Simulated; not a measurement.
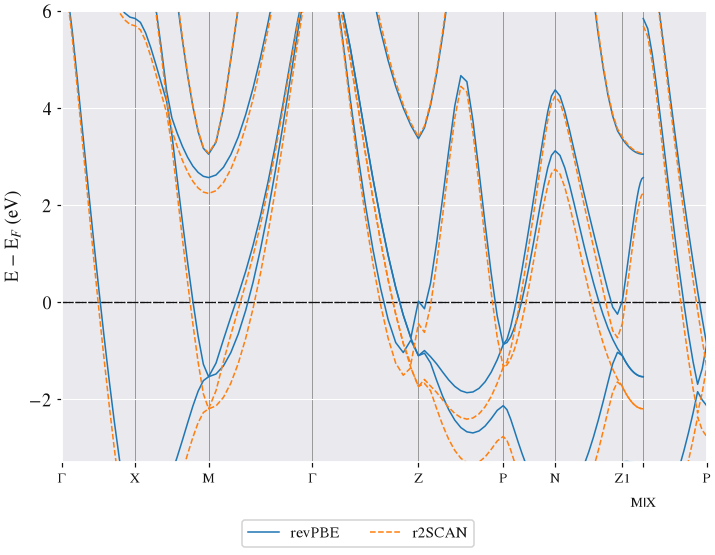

Band structures of Sn, space group I4/mmm (No. 139), 1 atom in the primitive cell (a = 4.058 Å, c = 3.322 Å (tetragonal axes)), by two methods on the same cell. Each is counted from its own Fermi level.

How do the methods compare?

Answer. Both give a metal. Levels within 1 eV of the Fermi level in either run differ by 0.46 eV on average and by 0.63 eV at most (between N and Z1). Filled levels 1 to 5 eV under it lie 0.60 eV deeper on average in r2SCAN than in revPBE.

Settings. revPBE: built-in PAW, no spin polarisation, no spin-orbit coupling, 10×10×10 k mesh, 420 eV cutoff, Fermi-Dirac smearing of 0.05 eV. r2SCAN: built-in PAW, no spin polarisation, no spin-orbit coupling, 6×6×6 k mesh, 500 eV cutoff, Fermi-Dirac smearing of 0.05 eV.

In reduced coordinates of the cell that was run, X is (0, 0, 0.5), M is (−0.5, 0.5, 0.5), Z is (0.417, 0.417, −0.417), P is (0.25, 0.25, 0.25), N is (0, 0.5, 0) and Z1 is (−0.417, 0.583, 0.417). Spin-orbit coupling is left out, which matters for Sn. The PAW data sets were made with another functional. This isn't the form of Sn at room conditions, which is tetragonal (white tin). r2SCAN: the k mesh is coarse, so the values aren't converged.

Wall-clock times: revPBE band structure, 1.5 s on 2 threads of Arm Neoverse V2; r2SCAN band structure, 2.3 s on 2 threads of Intel Xeon Platinum 8259CL (Skylake/Cascade Lake). The times give a sense of scale, and aren't a controlled comparison. The hosts were shared, so the times are rough. The program was a development build.
